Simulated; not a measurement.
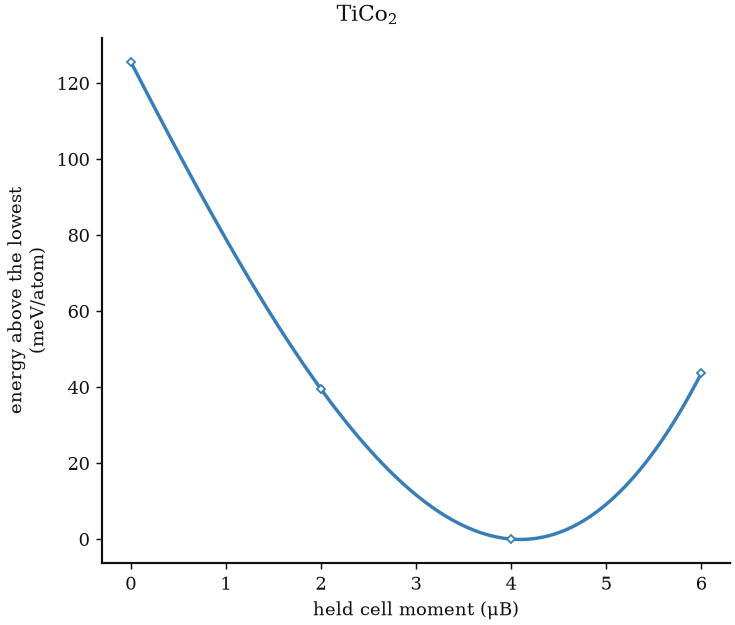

The figure shows the energy above the lowest against held cell moment for TiCo₂, space group Fd-3m (No. 227).

Cell as given: a = 4.740 Å, b = 4.740 Å, c = 4.740 Å, α = 60.00°, β = 60.00°, γ = 60.00°; 6 atoms.

Method: fixed-spin-moment curve at fixed atoms: the total collinear moment of the cell is held, energies count from the lowest point of the curve; plane-wave DFT of a periodic cell. Level: r2SCAN, collinear spin.

```
                setting        value
            cell charge          0 e
exact exchange fraction            0
             potentials  PAW default
            wave cutoff       500 eV
                 k mesh     10x10x10
                k shift         none
        occupation rule     Gaussian
       occupation width       0.1 eV
```

Q: At which held cell moment is the energy above the lowest least?

A: The lowest computed point is at held cell moment 4 μB (0 meV/atom).

Keep in mind: one run started without moments; not tested for a lower state.

Cost: 4 timed runs behind this (r2SCAN single point; inputs of 6 atoms) took 51 s to 3.9 min of wall time each, on one thread of Intel Xeon at 2.5 GHz (Skylake/Cascade Lake). The hosts were shared, so the times are rough. The program was a development build.
